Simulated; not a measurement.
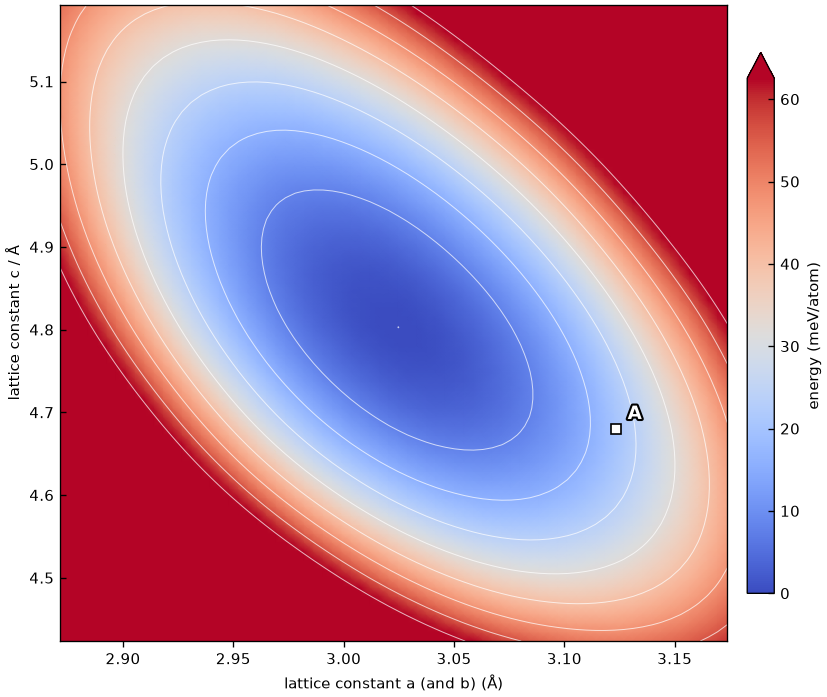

ZrTi (P-6m2, No. 187; 2 atoms in the cell). The energy is mapped over the lattice constants a and c of the conventional cell. First axis: lattice constant a (and b). Second axis: lattice constant c. Nothing is relaxed (symmetry fixes all fractional coordinates). The grid has 7 × 7 points. Points are written as (first, second). Energies are in meV/atom, from the lowest grid point. All numbers below come from DFT LDA, scalar-relativistic, plane waves, PAW. Settings: cutoff 520 eV, k-mesh 18×18×10 in the order of the run's cell vectors, gaussian smearing 0.15 eV, no spin polarisation.

The picture shows a smooth colour map with a few white contour lines, one colour for all values above the top of the scale, the point A. Between grid points the surface is interpolated.

> Is A at rest? If not, where is it pushed?

A, at (3.123 Å, 4.680 Å), is not a stationary point. The computed force is 410 meV/atom for each Å towards smaller values of lattice constant a (and b) and 8.5 meV/atom for each Å towards smaller values of lattice constant c.

The run behind this (2 atoms in its input) took 24 min of wall time on one thread of Arm Neoverse N1. Launch command: `dft run input.yaml --threads 1 --pin off --max-ram 2048MiB --backend cpu --events-out ev --progress --plain --runs-dir out`. The host was shared, so the time is rough. The program was a development build.
